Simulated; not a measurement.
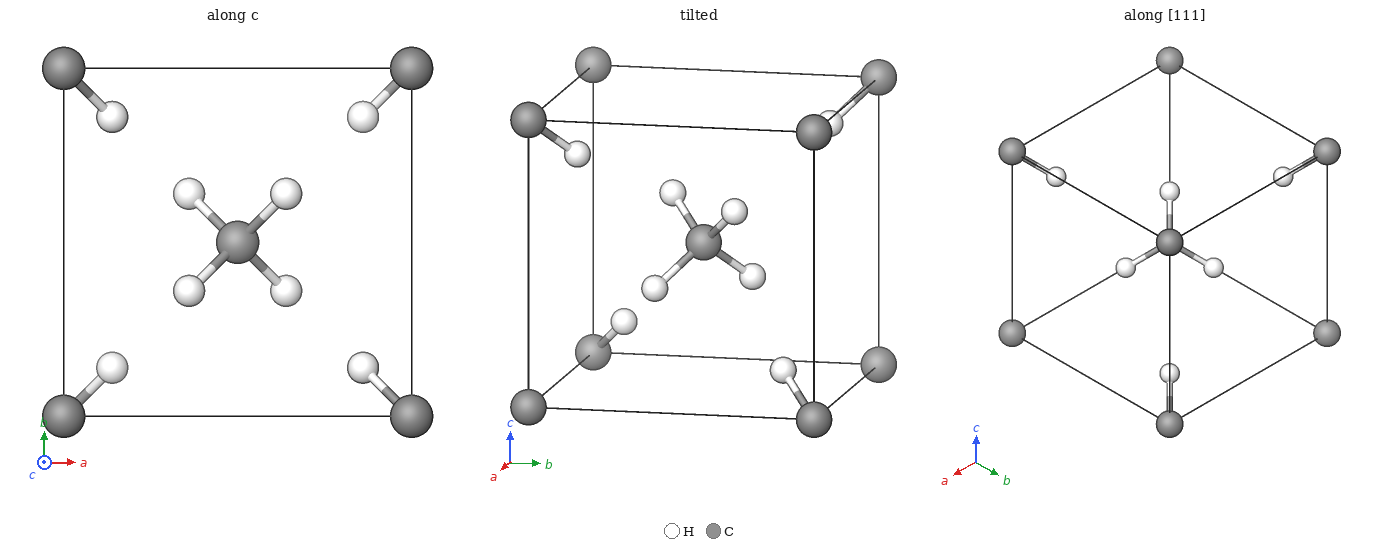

An orthographic ball-and-stick view of the structure, along the c axis, slightly off an axis and along [111]. The conventional unit cell is drawn as a box.

The cell is given by a = 4.505 Å, b = 4.505 Å, c = 4.505 Å, α = 90.00°, β = 90.00°, γ = 90.00°.

Sticks mark C–H up to 1.37 Å (cut-off distances).

Question: Which compound is drawn?

Answer: H4C. The cell holds 8 H, 2 C, counting shared atoms by their share.

Question: What lattice type does the structure have?

Answer: Body-centred cubic.

Question: Which of the 230 space groups is it?

Answer: I-43m (No. 217), with H on 8c and C on 2a.

Origin of the cell: a structure listed in the Materials Project. A relaxation with DFT, r2SCAN+rVV10, plane waves, PAW gave the geometry drawn.

Run time: the r2SCAN+rVV10 relaxation behind this (5 atoms in its input) took 7.3 s (wall time) on 4 threads of Arm Neoverse V2, with a peak memory of 0.52 GiB. The host was shared with other jobs. The program was a development build.
